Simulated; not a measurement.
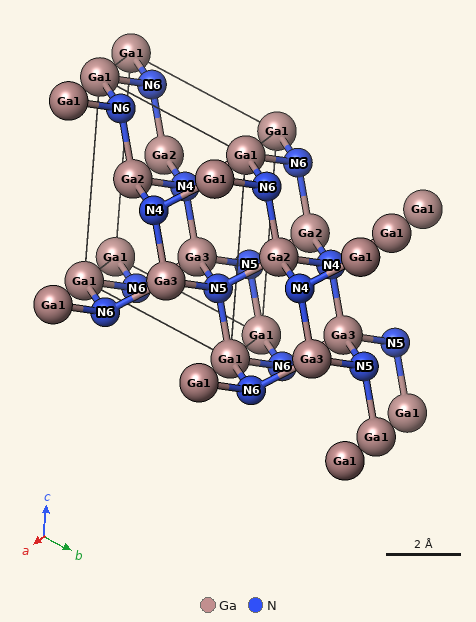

Fig. 1: The structure as given in the input (ball-and-stick view of the cell of the calculation, repeated 2 × 2 × 1, seen slightly off an axis; atoms are numbered from 1 in the order of the input).

# From GaN to BN

System: GaN (F-43m, 6 atoms in the cell).
Method of run A: DFT PBE, scalar-relativistic, plane waves, PAW, no spin polarisation.
System of run B: BN (F-43m, 6 atoms in the cell).

On run A: The structure derives from a Materials Project entry. On run B: The structure derives from a Materials Project entry. It belongs to a series of runs on one base structure; here: 3 of 3 Ga sites taken by B, cell and atoms relaxed. Text and figures count atoms from 1; the logs count them from 0 in places.

### The input, run A
```yaml
crystal:
  lattice:
    - [0.0, 2.2742384873, -2.2742384873]
    - [4.5484769745, 0.0, 0.0]
    - [-2.2742384873, -4.5484769745, -2.2742384873]
  atoms:
    - { symbol: Ga, position: [0.0, 0.0, 0.0] }
    - { symbol: Ga, position: [0.3333333333, 0.3333333333, 0.6666666667] }
    - { symbol: Ga, position: [0.6666666667, 0.6666666667, 0.3333333333] }
    - { symbol: "N", position: [0.8333333333, 0.5833333333, 0.6666666667] }
    - { symbol: "N", position: [0.1666666667, 0.9166666667, 0.3333333333] }
    - { symbol: "N", position: [0.5, 0.25, 0.0] }
basis:
  ecutwfc: 420
kpoints:
  mp_grid: { grid: [10, 10, 10] }
hamiltonian:
  xc: pbe
scf:
  occupations: { method: gaussian, width: 0.02 }
output:
  forces: true
  stress: true
  eigenvalues: true
relax:
  adjacent_minimum: "off"
  f_tol: 0.015
  max_steps: 60
  cell: { stress_tol: 0.15 }
```

Launched with:
```bash
dft run input.yaml --threads 1 --pin off --max-ram 2560MiB --backend cpu --events-out ev --progress --plain --runs-dir out
```

Hardware: 1 thread of Intel Xeon (Sapphire Rapids), 192 GiB of memory available, shared host.

### Output, shortened to warnings, some set-up lines, iterations and results (run A)
```
Basis set: ecut = 420 eV, 1371 PW (Γ), exchange–correlation on 48×64×80 points (8 copies of the dense FFT grid, shifted against one another)
Symmetry: 12 space group operations
k-points: 171 of 1000 (time reversal used)
Initial density: superposition of atomic densities (neutral atoms: chi_scale 0, normalization atom), corrected by the library's trained network
[...]
SCF iter   1: F=—  HF=-12503.723290 eV  |F-HF|=—  |Δ(HF+E_count)|=         —  Δρ=6.75e-4  dr2=1.59e-4  ethr=1.77e-3  ⟨swp⟩=6.2  Hψ=20763  notcnv=0
SCF iter   2: F=—  HF=-12503.723954 eV  |F-HF|=—  |Δ(HF+E_count)|=   6.63e-4  Δρ=3.85e-4  dr2=4.32e-5  ethr=2.94e-7  ⟨swp⟩=2.9  Hψ=12472  notcnv=0  defer=69
SCF iter   3: F=—  HF=-12503.724073 eV  |F-HF|=—  |Δ(HF+E_count)|=   1.19e-4  Δρ=1.88e-4  dr2=1.20e-5  ethr=7.99e-8  ⟨swp⟩=2.0  Hψ=8933  notcnv=0  defer=69
SCF iter   4: F=—  HF=-12503.724121 eV  |F-HF|=—  |Δ(HF+E_count)|=   4.84e-5  Δρ=4.57e-5  dr2=1.42e-6  ethr=2.22e-8  ⟨swp⟩=2.0  Hψ=9985  notcnv=0  defer=69
SCF iter   5: F=—  HF=-12503.724123 eV  |F-HF|=—  |Δ(HF+E_count)|=   1.67e-6  Δρ=1.75e-5  dr2=1.27e-7  ethr=2.63e-9  ⟨swp⟩=2.0  Hψ=9862  notcnv=0  defer=69
SCF iter   6: F=-12503.724123 eV  HF=-12503.724123 eV  |F-HF|=6.28e-9  |Δ(HF+E_count)|=   1.79e-7  Δρ=4.96e-6  dr2=1.63e-8  ethr=1.85e-10  ⟨swp⟩=6.9  Hψ=21788  notcnv=0
SCF 1 converged in 6 iterations: F = -12503.724123 eV  dr2 = 1.63e-8
relax step   1: F+E_penalty+E_count = -12503.72412297 eV  Δ(F+E_penalty+E_count) = +0.000e0 eV  max|allowed force component| = 4.644e-5 eV/Å  Δτ_max = 0.0000 Å  P = +0.008 …
SCF iter   1: F=—  HF=-12503.724122 eV  |F-HF|=—  |Δ(HF+E_count)|=         —  Δρ=5.12e-6  dr2=1.73e-8  ethr=1.77e-8  ⟨swp⟩=3.0  Hψ=36974  notcnv=0
SCF iter   2: F=—  HF=-12503.724123 eV  |F-HF|=—  |Δ(HF+E_count)|=   5.70e-7  Δρ=2.77e-6  dr2=5.21e-9  ethr=3.20e-11  ⟨swp⟩=2.2  Hψ=7924  notcnv=0
SCF iter   3: F=—  HF=-12503.724123 eV  |F-HF|=—  |Δ(HF+E_count)|=   4.82e-9  Δρ=1.32e-6  dr2=1.55e-9  ethr=9.64e-12  ⟨swp⟩=3.0  Hψ=10716  notcnv=0
SCF iter   4: F=-12503.724123 eV  HF=-12503.724123 eV  |F-HF|=3.82e-11  |Δ(HF+E_count)|=   1.40e-9  Δρ=3.14e-7  dr2=8.61e-11  ethr=1.00e-12  ⟨swp⟩=4.1  Hψ=20246  notcnv=0
SCF 2 converged in 4 iterations: F = -12503.724123 eV  dr2 = 8.61e-11
relax step   2: F+E_penalty+E_count = -12503.72412298 eV  Δ(F+E_penalty+E_count) = -5.391e-9 eV  max|allowed force component| = 4.679e-5 eV/Å  Δτ_max = 0.0000 Å  P = +0.008 …
basis re-selected at this cell: Δ(F+E_penalty+E_count) = -5.391e-9 eV, ΔP = -0.000 GPa vs the last step (what re-selecting the basis moved, of the pressure what is left beyond the Pulay correction that the steps carried, after the strain that the cell walked since its last selection, with what the …
SCF converged after 4 iterations
Free energy (F): -12503.724123 eV
Harris-Foulkes:  -12503.724123 eV  (|F-HF|=3.82e-11)
Internal energy: -12503.724123 eV  (E = F + TS)
E sigma→0 (E₀):  -12503.724123 eV
Fermi energy:    10.008717 eV
--- Per-component energies (eV) ---
  E_band       = -36.793735
  E_kinetic    = 737.999498
  E_local      = -5914.330549  (includes V_loc(G=0)·N_el)
  E_nonlocal   = 1422.696956
  E_hartree    = 2714.964813
  E_xc         = -385.219528
  E_vxc        = -400.836930  (∫ρ·V_xc dr)
  E_paw        = -6360.956116  (= ΣΔE_a)
  E_vpaw       = -1312.252802  (= ΣTr[D̂ρ^β])
  E_aug_tail   = 0.000093  (compensation charges beyond the density's cutoff)
  E_ewald      = -4718.879291
  E_smearing   = -0.000000  (= −TS)
  E_closure    = -0.000000  (closes the sum)
  Σ components = -12503.724123   (vs F -12503.724123, Δ=0.00e0)
--- Forces (eV/Å), atoms counted from 1 ---
  atom   1  Ga     0.00004682    -0.00000000    -0.00000000
  atom   2  Ga     0.00004682    -0.00000000    -0.00000000
  atom   3  Ga     0.00004682    -0.00000000    -0.00000000
  atom   4  N     -0.00004677     0.00000000     0.00000000
  atom   5  N     -0.00004677     0.00000000     0.00000000
  atom   6  N     -0.00004677     0.00000000     0.00000000
  max |Σ_I F_I| component: 1.43e-7 eV/Å
--- Stress (GPa, compression-positive) ---
        0.006570       0.000000       0.000000
        0.000000       0.008133      -0.000425
        0.000000      -0.000425       0.008133
  P = ⅓ Tr σ = 0.0076 GPa (0.076 kbar)
--- Relaxed structure (1 steps of the walk, 1 accepted, 1 SCFs on fresh bases) ---
  F+E_penalty+E_count = -12503.72412298 eV   max|allowed force component| = 4.679e-5 eV/Å   (the final SCF, on the basis selected at the relaxed cell)
  cell:  # Å, volume = 70.5764 Å³
    - [6.107404042254317e-23, 2.2742384873166666, -2.274238487283333]
    - [4.5484769745, -1.6666764946016147e-11, -1.666676494613829e-11]
    - [-2.274238487275, -4.548476974524999, -2.274238487275]
  atoms:
    - { symbol: Ga, position: [0.0, 0.0, -0.0] }
[...]
```

For run B the input was changed thus:
```diff
-    - [0.0, 2.2742384873, -2.2742384873]
-    - [4.5484769745, 0.0, 0.0]
-    - [-2.2742384873, -4.5484769745, -2.2742384873]
+    - [0.0, 1.8123137463, -1.8123137463]
+    - [3.6246274926, 0.0, 0.0]
+    - [-1.8123137463, -3.6246274926, -1.8123137463]
-    - { symbol: Ga, position: [0.0, 0.0, 0.0] }
-    - { symbol: Ga, position: [0.3333333333, 0.3333333333, 0.6666666667] }
-    - { symbol: Ga, position: [0.6666666667, 0.6666666667, 0.3333333333] }
+    - { symbol: B, position: [0.0, 0.0, 0.0] }
+    - { symbol: B, position: [0.3333333333, 0.3333333333, 0.6666666667] }
+    - { symbol: B, position: [0.6666666667, 0.6666666667, 0.3333333333] }
```

Predict how the results change.

The total energies belong to different systems, so their difference says nothing on which is more stable or more accurate. The gap on the mesh goes from 1.54 to 4.46 eV. The volume per atom goes from 11.76 to 5.95 Å³. The SCF takes 9 iterations over all geometry steps against 10. On the same kind of shared host run B took about 0.39 times as long.

### Output, shortened to warnings, some set-up lines, iterations and results (run B)
```
Basis set: ecut = 420 eV, 719 PW (Γ), exchange–correlation on 36×50×60 points (8 copies of the dense FFT grid, shifted against one another)
Symmetry: 12 space group operations
k-points: 171 of 1000 (time reversal used)
Initial density: superposition of atomic densities (neutral atoms: chi_scale 0, normalization atom), corrected by the library's trained network
[...]
SCF iter   1: F=—  HF=-1626.827213 eV  |F-HF|=—  |Δ(HF+E_count)|=         —  Δρ=1.59e-3  dr2=4.99e-4  ethr=1.77e-3  ⟨swp⟩=6.2  Hψ=15618  notcnv=0
SCF iter   2: F=—  HF=-1626.827535 eV  |F-HF|=—  |Δ(HF+E_count)|=   3.22e-4  Δρ=8.26e-4  dr2=6.36e-5  ethr=2.08e-6  ⟨swp⟩=2.2  Hψ=6509  notcnv=0  defer=105
SCF iter   3: F=—  HF=-1626.827689 eV  |F-HF|=—  |Δ(HF+E_count)|=   1.55e-4  Δρ=3.65e-4  dr2=1.55e-5  ethr=2.65e-7  ⟨swp⟩=2.1  Hψ=4402  notcnv=0  defer=105
SCF iter   4: F=-1626.827731 eV  HF=-1626.827730 eV  |F-HF|=7.83e-8  |Δ(HF+E_count)|=   4.11e-5  Δρ=1.84e-5  dr2=3.83e-8  ethr=6.48e-8  ⟨swp⟩=2.0  Hψ=4662  notcnv=0  defer=105
SCF iter   5: F=-1626.827731 eV  HF=-1626.827731 eV  |F-HF|=1.86e-8  |Δ(HF+E_count)|=   7.39e-8  Δρ=8.43e-6  dr2=7.16e-9  ethr=1.60e-10  ⟨swp⟩=2.2  Hψ=4858  notcnv=0  …
SCF iter   6: F=-1626.827731 eV  HF=-1626.827731 eV  |F-HF|=2.61e-11  |Δ(HF+E_count)|=   2.06e-8  Δρ=8.35e-7  dr2=8.91e-11  ethr=2.98e-11  ⟨swp⟩=4.2  Hψ=11034  notcnv=0
SCF 1 converged in 6 iterations: F = -1626.827731 eV  dr2 = 8.91e-11
relax step   1: F+E_penalty+E_count = -1626.82773059 eV  Δ(F+E_penalty+E_count) = +0.000e0 eV  max|allowed force component| = 2.821e-5 eV/Å  Δτ_max = 0.0000 Å  P = +0.021 GPa …
SCF iter   1: F=—  HF=-1626.827697 eV  |F-HF|=—  |Δ(HF+E_count)|=         —  Δρ=1.21e-6  dr2=1.68e-10  ethr=4.94e-8  ⟨swp⟩=3.0  Hψ=23775  notcnv=0
SCF iter   2: F=—  HF=-1626.827731 eV  |F-HF|=—  |Δ(HF+E_count)|=   3.36e-5  Δρ=5.30e-7  dr2=5.21e-11  ethr=1.00e-12  ⟨swp⟩=6.6  Hψ=14106  notcnv=0
SCF iter   3: F=-1626.827731 eV  HF=-1626.827731 eV  |F-HF|=3.18e-12  |Δ(HF+E_count)|=  8.64e-12  Δρ=2.31e-7  dr2=4.06e-12  ethr=1.00e-12  ⟨swp⟩=2.0  Hψ=9549  notcnv=0
SCF 2 converged in 3 iterations: F = -1626.827731 eV  dr2 = 4.06e-12
relax step   2: F+E_penalty+E_count = -1626.82773059 eV  Δ(F+E_penalty+E_count) = -1.000e-11 eV  max|allowed force component| = 2.797e-5 eV/Å  Δτ_max = 0.0000 Å  P = +0.021 …
basis re-selected at this cell: Δ(F+E_penalty+E_count) = -1.000e-11 eV, ΔP = -0.000 GPa vs the last step (what re-selecting the basis moved, of the pressure what is left beyond the Pulay correction that the steps carried, after the strain that the cell walked since its last selection, with what the …
SCF converged after 3 iterations
Free energy (F): -1626.827731 eV
Harris-Foulkes:  -1626.827731 eV  (|F-HF|=3.18e-12)
Internal energy: -1626.827731 eV  (E = F + TS)
E sigma→0 (E₀):  -1626.827731 eV
Fermi energy:    13.283118 eV
--- Per-component energies (eV) ---
  E_band       = 77.216909
  E_kinetic    = 555.433577
  E_local      = -528.256381  (includes V_loc(G=0)·N_el)
  E_nonlocal   = 169.553854
  E_hartree    = 147.946746
  E_xc         = -279.991272
  E_vxc        = -348.233416  (∫ρ·V_xc dr)
  E_paw        = -619.216365  (= ΣΔE_a)
  E_vpaw       = -67.174548  (= ΣTr[D̂ρ^β])
  E_aug_tail   = 0.000308  (compensation charges beyond the density's cutoff)
  E_ewald      = -1072.298197
  E_smearing   = -0.000000  (= −TS)
  E_closure    = 0.000000  (closes the sum)
  Σ components = -1626.827731   (vs F -1626.827731, Δ=0.00e0)
--- Forces (eV/Å), atoms counted from 1 ---
  atom   1  B      0.00002804    -0.00000000     0.00000000
  atom   2  B      0.00002804    -0.00000000     0.00000000
  atom   3  B      0.00002804    -0.00000000     0.00000000
  atom   4  N     -0.00002790     0.00000000    -0.00000000
  atom   5  N     -0.00002790     0.00000000     0.00000000
  atom   6  N     -0.00002790     0.00000000     0.00000000
  max |Σ_I F_I| component: 4.17e-7 eV/Å
--- Stress (GPa, compression-positive) ---
        0.020776       0.000000       0.000000
       -0.000000       0.021531      -0.002446
        0.000000      -0.002446       0.021531
  P = ⅓ Tr σ = 0.0213 GPa (0.213 kbar)
--- Relaxed structure (1 steps of the walk, 1 accepted, 1 SCFs on fresh bases) ---
  F+E_penalty+E_count = -1626.82773059 eV   max|allowed force component| = 2.797e-5 eV/Å   (the final SCF, on the basis selected at the relaxed cell)
  cell:  # Å, volume = 35.7151 Å³
    - [0.0, 1.8123137463, -1.8123137463]
    - [3.6246274926, 0.0, 0.0]
    - [-1.8123137463, -3.6246274926, -1.8123137463]
  atoms:
    - { symbol: B, position: [0.0, 0.0, 0.0] }
    - { symbol: B, position: [0.33333333333333326, 0.33333333333333326, 0.6666666666666665] }
[...]
```

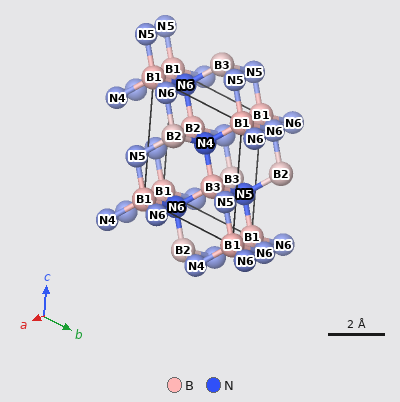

Fig. 2: The input structure of run B (ball-and-stick view of the cell of the calculation, seen slightly off an axis; neighbours outside the cell are drawn fainter; atoms are numbered from 1 in the order of the input).

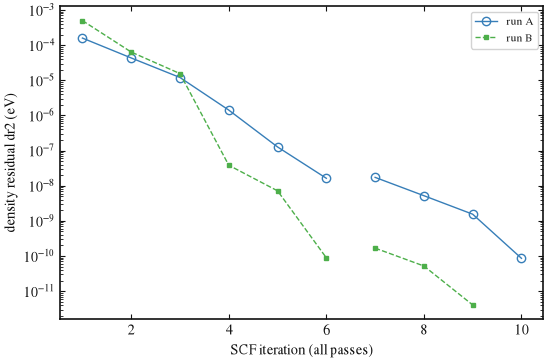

Fig. 3: Convergence of the two runs: density residual dr2 against the SCF iteration. A break in a curve parts two SCF passes. Run A takes 10 iterations in all, and run B takes 9.

### The two runs side by side

| quantity | run A | run B |
| --- | --- | --- |
| outcome | converged | converged |
| free energy per atom (eV) | −2083.9540 | −271.1380 |
| gap on the mesh (eV) | 1.54 | 4.46 |
| pressure (GPa) | 0.01 | 0.02 |
| volume per atom (Å³) | 11.76 | 5.95 |
| largest force (eV/Å) | 0.000 | 0.000 |
| SCF iterations | 10 | 9 |
| irreducible k-points | 171 | 171 |
| wall time (shared host) | 68 s | 27 s |
